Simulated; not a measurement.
# Al$_{2}$O$_{3}$: geometry relaxation (part 2 of 2)

The same run, continued: Al$_{2}$O$_{3}$ (20 atoms in the cell); DFT PBE, scalar-relativistic, plane waves, PAW, no spin polarisation; cutoff 420 eV, 4×6×6 k-mesh, Gaussian smearing of 0.02 eV. The structure derives from a Materials Project entry.

Geometry of the input (Å; fractional positions):
```
7.1615  0.0000  0.0000
0.0000  4.8956  0.0000
0.0000  0.0000  5.0368
Al 0.3905  0.2522  0.0305
Al 0.6095  0.2522  0.4695
Al 0.1095  0.2478  0.5305
Al 0.8905  0.2478  0.9695
Al 0.6095  0.7478  0.9695
Al 0.3905  0.7478  0.5305
Al 0.8905  0.7522  0.4695
Al 0.1095  0.7522  0.0305
O  0.6540  0.1070  0.1020
O  0.3460  0.1070  0.3980
O  0.8460  0.3930  0.6020
O  0.1540  0.3930  0.8980
O  0.3460  0.8930  0.8980
O  0.6540  0.8930  0.6020
O  0.1540  0.6070  0.3980
O  0.8460  0.6070  0.1020
O  0.0000  0.0494  0.2500
O  0.5000  0.4506  0.7500
O  0.0000  0.9506  0.7500
O  0.5000  0.5494  0.2500
```

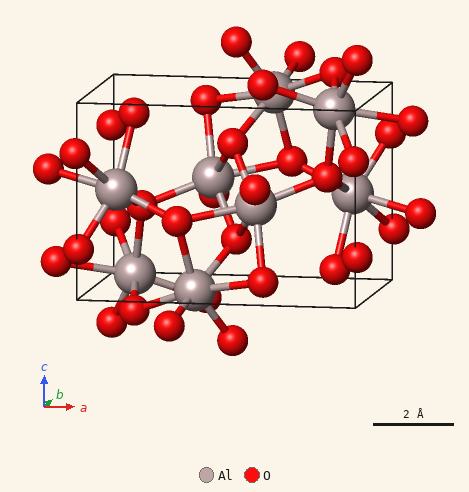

**Figure 1.** The geometry at step 3 of the log (ball-and-stick view of the cell of the calculation, seen slightly off an axis; bonded neighbours outside the cell are drawn too).

What the program printed, continued:
```
--- Per-component energies (eV) ---
  E_band       = 123.045444
  E_kinetic    = 2343.313884
  E_local      = -3959.802681  (includes V_loc(G=0)·N_el)
  E_nonlocal   = 644.238675
  E_hartree    = 1471.853771
  E_xc         = -1221.319634
  E_vxc        = -1386.678770  (∫ρ·V_xc dr)
  E_paw        = -5638.743170  (= ΣΔE_a)
  E_vpaw       = -461.763919  (= ΣTr[D̂ρ^β])
  E_aug_tail   = 0.030035  (compensation charges beyond the density's cutoff)
  E_ewald      = -4776.818953
  E_smearing   = -0.000000  (= −TS)
  E_closure    = -0.000000  (closes the sum)
  Σ components = -11137.248071   (vs F -11137.248071, Δ=0.00e0)
--- Forces (eV/Å), atoms counted from 1 ---
  atom   1  Al     0.00147609     0.00019270     0.00110530
  atom   2  Al    -0.00147609     0.00019270    -0.00110530
  atom   3  Al    -0.00147609    -0.00019270     0.00110530
  atom   4  Al     0.00147609    -0.00019270    -0.00110530
  atom   5  Al    -0.00147609    -0.00019270    -0.00110530
  atom   6  Al     0.00147609    -0.00019270     0.00110530
  atom   7  Al     0.00147609     0.00019270    -0.00110530
  atom   8  Al    -0.00147609     0.00019270     0.00110530
  atom   9  O      0.00261560     0.00227735    -0.00226536
  atom  10  O     -0.00261560     0.00227735     0.00226536
  atom  11  O     -0.00261560    -0.00227735    -0.00226536
  atom  12  O      0.00261560    -0.00227735     0.00226536
  atom  13  O     -0.00261560    -0.00227735     0.00226536
  atom  14  O      0.00261560    -0.00227735    -0.00226536
  atom  15  O      0.00261560     0.00227735     0.00226536
  atom  16  O     -0.00261560     0.00227735    -0.00226536
  atom  17  O      0.00000000    -0.00109713     0.00000000
  atom  18  O     -0.00000000     0.00109713     0.00000000
  atom  19  O      0.00000000     0.00109713     0.00000000
  atom  20  O     -0.00000000    -0.00109713     0.00000000
  max |Σ_I F_I| component: 8.67e-19 eV/Å
--- Stress (GPa, compression-positive) ---
       -6.345095       0.000000       0.000000
        0.000000      -6.378092       0.000000
        0.000000       0.000000      -6.394987
  P = ⅓ Tr σ = -6.3727 GPa (-63.727 kbar)
--- Band table (eV; the first three rows and the last of 48) ---
  k-point 0: bands = ["-11.4267", "-10.3976", "-9.6623", "-9.4542", "-9.3981", "-9.1990", "-8.9875", "-8.8719", "-8.8179", "-8.7597", "-8.7376", "-8.4914", "1.4556", "1.5099", "1.5303", "1.5377", "2.5057", "2.6765", "2.6799", "2.7988", "2.9989", "3.0106", "3.2125", "3.4475", "3.4885", "3.6586", "4.3880", "4.9587", "5.0614", "5.3757", "5.3844", "5.5931", "5.6663", "5.7511", "6.0556", "6.0986", "6.4505", "6.5034", "6.7670", "6.7702", "6.7839", "6.9445", "6.9994", "7.0217", "7.0306", "7.3620", "7.3676", "7.5085", "12.4943", "15.6633", "15.7456", "16.2700", "16.7327", "16.7800", "17.1620", "17.7239", "17.8072", "17.8106", "18.3548", "18.4074", "18.4394", "19.2394", "19.3475", "19.3697", "19.4798", "19.6183", "20.0646", "20.0733"]
  k-point 1: bands = ["-11.3389", "-10.3221", "-9.7396", "-9.6135", "-9.3611", "-9.1106", "-9.0642", "-8.9498", "-8.8666", "-8.7435", "-8.6572", "-8.5166", "1.4475", "1.4724", "1.6992", "1.8923", "2.2590", "2.6291", "2.7307", "2.8159", "2.9645", "3.0830", "3.2922", "3.3293", "3.7771", "3.9216", "4.4325", "4.7813", "5.0792", "5.2874", "5.5296", "5.5437", "5.6909", "5.7299", "5.9212", "6.1340", "6.2397", "6.4541", "6.5033", "6.5717", "6.8087", "6.8659", "7.0274", "7.0430", "7.0878", "7.2179", "7.3499", "7.4632", "12.9374", "15.8064", "15.8883", "16.1241", "16.4123", "16.9394", "17.0469", "17.4114", "17.8250", "18.1882", "18.3409", "18.3523", "18.5027", "18.9280", "19.1247", "19.4176", "19.7079", "19.7632", "20.0301", "20.0613"]
  k-point 2: bands = ["-11.0843", "-10.2143", "-10.1062", "-9.4798", "-9.4086", "-9.2590", "-9.1460", "-8.9732", "-8.8477", "-8.7019", "-8.6284", "-8.5921", "1.3985", "1.6480", "1.8380", "2.1883", "2.4557", "2.5780", "2.7591", "2.7601", "3.0127", "3.1429", "3.4453", "3.8329", "4.0423", "4.3573", "4.4617", "4.5385", "4.8792", "4.9883", "5.2795", "5.3526", "5.4145", "5.6680", "5.9269", "6.0181", "6.2376", "6.3202", "6.3997", "6.4135", "6.5094", "6.5860", "6.8746", "7.0183", "7.2492", "7.2965", "7.3116", "7.4187", "13.9303", "15.6856", "15.9874", "16.1925", "16.2627", "16.2856", "17.2669", "17.3267", "17.7998", "18.1320", "18.4902", "18.7168", "18.7532", "18.9557", "19.0525", "19.1357", "19.4288", "19.6051", "19.9382", "20.0149"]
  k-point 47: bands = ["-9.9392", "-9.9392", "-9.9392", "-9.9392", "-9.6132", "-9.6132", "-9.6132", "-9.6132", "-8.6578", "-8.6578", "-8.6578", "-8.6578", "1.8372", "1.8372", "1.8372", "1.8372", "2.8831", "2.8831", "2.8831", "2.8831", "3.6358", "3.6358", "3.6358", "3.6358", "4.1751", "4.1751", "4.1751", "4.1751", "5.1481", "5.1481", "5.1481", "5.1481", "5.8650", "5.8650", "5.8650", "5.8650", "6.1696", "6.1696", "6.1696", "6.1696", "6.7492", "6.7492", "6.7492", "6.7492", "7.0409", "7.0409", "7.0409", "7.0409", "16.0112", "16.0112", "16.0112", "16.0112", "16.5116", "16.5116", "16.5116", "16.5116", "17.3640", "17.3640", "17.3640", "17.3640", "18.4990", "18.4990", "18.4990", "18.4990", "20.4757", "20.4757", "20.4757", "20.4757"]
--- Relaxed structure (4 steps of the walk, 4 accepted, 1 SCFs on fresh bases) ---
  F+E_penalty+E_count = -11137.24807119 eV   max|allowed force component| = 2.616e-3 eV/Å   (the final SCF, on the basis selected at the relaxed cell)
  cell:  # Å, volume = 176.5874 Å³
    - [7.160362375625229, 0.0, 0.0]
    - [0.0, 4.8938370702606235, 0.0]
    - [0.0, 0.0, 5.039359270450988]
  atoms:
    - { symbol: Al, position: [0.3910192735833846, 0.2519965559681677, 0.029559636358429307] }
    - { symbol: Al, position: [0.6089807264166152, 0.2519965559681677, 0.4704403636415707] }
    - { symbol: Al, position: [0.1089807264166154, 0.24800344403183225, 0.5295596363584292] }
    - { symbol: Al, position: [0.8910192735833847, 0.24800344403183225, 0.9704403636415707] }
    - { symbol: Al, position: [0.6089807264166152, 0.7480034440318323, 0.9704403636415707] }
    - { symbol: Al, position: [0.3910192735833846, 0.7480034440318323, 0.5295596363584292] }
    - { symbol: Al, position: [0.8910192735833847, 0.7519965559681677, 0.4704403636415707] }
    - { symbol: Al, position: [0.1089807264166154, 0.7519965559681677, 0.0295596363584293] }
    - { symbol: O, position: [0.6537780613219614, 0.10673147037450664, 0.10146693607655888] }
    - { symbol: O, position: [0.34622193867803885, 0.10673147037450664, 0.3985330639234412] }
    - { symbol: O, position: [0.8462219386780387, 0.39326852962549336, 0.6014669360765589] }
    - { symbol: O, position: [0.15377806132196126, 0.39326852962549336, 0.898533063923441] }
    - { symbol: O, position: [0.34622193867803885, 0.8932685296254933, 0.898533063923441] }
    - { symbol: O, position: [0.6537780613219614, 0.8932685296254933, 0.6014669360765589] }
    - { symbol: O, position: [0.15377806132196126, 0.6067314703745066, 0.3985330639234412] }
    - { symbol: O, position: [0.8462219386780387, 0.6067314703745066, 0.10146693607655888] }
    - { symbol: O, position: [-4.541790916227835e-21, 0.04858340091186413, 0.24999999999999997] }
    - { symbol: O, position: [0.5, 0.451416599088136, 0.75] }
    - { symbol: O, position: [-4.541790916227837e-21, 0.951416599088136, 0.75] }
    - { symbol: O, position: [0.5, 0.5485834009118641, 0.24999999999999997] }
```

Trajectory as extended XYZ (Å, eV, eV/Å), 5 frames, from step=1 to step=5:
```
20
Lattice="7.1615 0.0000 0.0000 0.0000 4.8956 0.0000 0.0000 0.0000 5.0368" Properties=species:S:1:pos:R:3:forces:R:3 step=1 energy=-11137.24557 pressure_GPa=-6.53
Al    2.7962    1.2344    0.1539    0.0442  -0.0024  -0.0585
Al    4.3653    1.2344    2.3645   -0.0442  -0.0024   0.0585
Al    0.7845    1.2134    2.6722   -0.0442   0.0024  -0.0585
Al    6.3770    1.2134    4.8829    0.0442   0.0024   0.0585
Al    4.3653    3.6611    4.8829   -0.0442   0.0024   0.0585
Al    2.7962    3.6611    2.6722    0.0442   0.0024  -0.0585
Al    6.3770    3.6822    2.3645    0.0442  -0.0024   0.0585
Al    0.7845    3.6822    0.1539   -0.0442  -0.0024  -0.0585
O     4.6836    0.5237    0.5136   -0.0283  -0.0209  -0.0192
O     2.4779    0.5237    2.0047    0.0283  -0.0209   0.0192
O     6.0586    1.9241    3.0320    0.0283   0.0209  -0.0192
O     1.1029    1.9241    4.5231   -0.0283   0.0209   0.0192
O     2.4779    4.3719    4.5231    0.0283   0.0209   0.0192
O     4.6836    4.3719    3.0320   -0.0283   0.0209  -0.0192
O     1.1029    2.9715    2.0047   -0.0283  -0.0209   0.0192
O     6.0586    2.9715    0.5136    0.0283  -0.0209  -0.0192
O     0.0000    0.2421    1.2592    0.0000  -0.0307   0.0000
O     3.5808    2.2057    3.7776    0.0000   0.0307   0.0000
O     0.0000    4.6535    3.7776    0.0000   0.0307   0.0000
O     3.5808    2.6899    1.2592    0.0000  -0.0307   0.0000
20
Lattice="7.1647 0.0000 0.0000 0.0000 4.8945 0.0000 0.0000 0.0000 5.0357" Properties=species:S:1:pos:R:3:forces:R:3 step=2 energy=-11137.24677 pressure_GPa=-6.48
Al    2.7981    1.2340    0.1517    0.0365  -0.0032  -0.0364
Al    4.3666    1.2340    2.3661   -0.0365  -0.0032   0.0364
Al    0.7843    1.2132    2.6696   -0.0365   0.0032  -0.0364
Al    6.3805    1.2132    4.8839    0.0365   0.0032   0.0364
Al    4.3666    3.6605    4.8839   -0.0365   0.0032   0.0364
Al    2.7981    3.6605    2.6696    0.0365   0.0032  -0.0364
Al    6.3805    3.6812    2.3661    0.0365  -0.0032   0.0364
Al    0.7843    3.6812    0.1517   -0.0365  -0.0032  -0.0364
O     4.6851    0.5240    0.5141   -0.0150  -0.0290  -0.0239
O     2.4796    0.5240    2.0037    0.0150  -0.0290   0.0239
O     6.0619    1.9233    3.0319    0.0150   0.0290  -0.0239
O     1.1028    1.9233    4.5216   -0.0150   0.0290   0.0239
O     2.4796    4.3705    4.5216    0.0150   0.0290   0.0239
O     4.6851    4.3705    3.0319   -0.0150   0.0290  -0.0239
O     1.1028    2.9712    2.0037   -0.0150  -0.0290   0.0239
O     6.0619    2.9712    0.5141    0.0150  -0.0290  -0.0239
O     0.0000    0.2399    1.2589    0.0000   0.0018   0.0000
O     3.5824    2.2073    3.7767    0.0000  -0.0018   0.0000
O     0.0000    4.6546    3.7767    0.0000  -0.0018   0.0000
O     3.5824    2.6871    1.2589    0.0000   0.0018   0.0000
20
Lattice="7.1676 0.0000 0.0000 0.0000 4.8932 0.0000 0.0000 0.0000 5.0349" Properties=species:S:1:pos:R:3:forces:R:3 step=3 energy=-11137.24787 pressure_GPa=-6.40
Al    2.8012    1.2338    0.1496    0.0086  -0.0116  -0.0070
Al    4.3664    1.2338    2.3679   -0.0086  -0.0116   0.0070
Al    0.7826    1.2129    2.6670   -0.0086   0.0116  -0.0070
Al    6.3850    1.2129    4.8853    0.0086   0.0116   0.0070
Al    4.3664    3.6595    4.8853   -0.0086   0.0116   0.0070
Al    2.8012    3.6595    2.6670    0.0086   0.0116  -0.0070
Al    6.3850    3.6804    2.3679    0.0086  -0.0116   0.0070
Al    0.7826    3.6804    0.1496   -0.0086  -0.0116  -0.0070
O     4.6864    0.5224    0.5129    0.0015  -0.0045  -0.0118
O     2.4812    0.5224    2.0045   -0.0015  -0.0045   0.0118
O     6.0650    1.9242    3.0304   -0.0015   0.0045  -0.0118
O     1.1026    1.9242    4.5219    0.0015   0.0045   0.0118
O     2.4812    4.3708    4.5219   -0.0015   0.0045   0.0118
O     4.6864    4.3708    3.0304    0.0015   0.0045  -0.0118
O     1.1026    2.9690    2.0045    0.0015  -0.0045   0.0118
O     6.0650    2.9690    0.5129   -0.0015  -0.0045  -0.0118
O     0.0000    0.2385    1.2587    0.0000   0.0000   0.0000
O     3.5838    2.2081    3.7762    0.0000   0.0000   0.0000
O     0.0000    4.6547    3.7762    0.0000   0.0000   0.0000
O     3.5838    2.6852    1.2587    0.0000   0.0000   0.0000
20
Lattice="7.1604 0.0000 0.0000 0.0000 4.8938 0.0000 0.0000 0.0000 5.0394" Properties=species:S:1:pos:R:3:forces:R:3 step=4 energy=-11137.24822 pressure_GPa=-6.37
Al    2.7998    1.2332    0.1490    0.0015   0.0002   0.0011
Al    4.3605    1.2332    2.3707   -0.0015   0.0002  -0.0011
Al    0.7803    1.2137    2.6686   -0.0015  -0.0002   0.0011
Al    6.3800    1.2137    4.8904    0.0015  -0.0002  -0.0011
Al    4.3605    3.6606    4.8904   -0.0015  -0.0002  -0.0011
Al    2.7998    3.6606    2.6686    0.0015  -0.0002   0.0011
Al    6.3800    3.6801    2.3707    0.0015   0.0002  -0.0011
Al    0.7803    3.6801    0.1490   -0.0015   0.0002   0.0011
O     4.6813    0.5223    0.5113    0.0026   0.0023  -0.0023
O     2.4791    0.5223    2.0084   -0.0026   0.0023   0.0023
O     6.0593    1.9246    3.0310   -0.0026  -0.0023  -0.0023
O     1.1011    1.9246    4.5280    0.0026  -0.0023   0.0023
O     2.4791    4.3715    4.5280   -0.0026  -0.0023   0.0023
O     4.6813    4.3715    3.0310    0.0026  -0.0023  -0.0023
O     1.1011    2.9692    2.0084    0.0026   0.0023   0.0023
O     6.0593    2.9692    0.5113   -0.0026   0.0023  -0.0023
O     0.0000    0.2378    1.2598    0.0000  -0.0011   0.0000
O     3.5802    2.2092    3.7795    0.0000   0.0011   0.0000
O     0.0000    4.6561    3.7795    0.0000   0.0011   0.0000
O     3.5802    2.6847    1.2598    0.0000  -0.0011   0.0000
20
Lattice="7.1604 0.0000 0.0000 0.0000 4.8938 0.0000 0.0000 0.0000 5.0394" Properties=species:S:1:pos:R:3:forces:R:3 step=5 energy=-11137.24807 pressure_GPa=-6.37
Al    2.7998    1.2332    0.1490    0.0015   0.0002   0.0011
Al    4.3605    1.2332    2.3707   -0.0015   0.0002  -0.0011
Al    0.7803    1.2137    2.6686   -0.0015  -0.0002   0.0011
Al    6.3800    1.2137    4.8904    0.0015  -0.0002  -0.0011
Al    4.3605    3.6606    4.8904   -0.0015  -0.0002  -0.0011
Al    2.7998    3.6606    2.6686    0.0015  -0.0002   0.0011
Al    6.3800    3.6801    2.3707    0.0015   0.0002  -0.0011
Al    0.7803    3.6801    0.1490   -0.0015   0.0002   0.0011
O     4.6813    0.5223    0.5113    0.0026   0.0023  -0.0023
O     2.4791    0.5223    2.0084   -0.0026   0.0023   0.0023
O     6.0593    1.9246    3.0310   -0.0026  -0.0023  -0.0023
O     1.1011    1.9246    4.5280    0.0026  -0.0023   0.0023
O     2.4791    4.3715    4.5280   -0.0026  -0.0023   0.0023
O     4.6813    4.3715    3.0310    0.0026  -0.0023  -0.0023
O     1.1011    2.9692    2.0084    0.0026   0.0023   0.0023
O     6.0593    2.9692    0.5113   -0.0026   0.0023  -0.0023
O     0.0000    0.2378    1.2598    0.0000  -0.0011   0.0000
O     3.5802    2.2092    3.7795    0.0000   0.0011   0.0000
O     0.0000    4.6561    3.7795    0.0000   0.0011   0.0000
O     3.5802    2.6847    1.2598    0.0000  -0.0011   0.0000
```

Results in brief:

| quantity | value |
| --- | --- |
| outcome | converged |
| space group (tolerance 0.01 Å) | Pbcn (60) |
| electrons treated | 96 |
| free energy | −11137.2481 eV |
| Fermi energy | 10.001 eV |
| gap on the k-point mesh | 4.99 eV |
| pressure | −6.37 GPa |
| final volume | 176.59 Å³ |
| largest force (length of the vector) at the end | 0.004 eV/Å |
| final cell | a = 7.160 Å, b = 4.894 Å, c = 5.039 Å, α = 90.00°, β = 90.00°, γ = 90.00° |
| hardware | 4 threads of Arm Neoverse V2, 24 GiB of memory available, shared host |
| wall time | 49 s (CPU time 3.2 min) |
| peak memory | 0.85 GiB |

Remarks:

The cell is under a tension of 6.4 GPa at this level, so it is not at its volume of zero pressure.
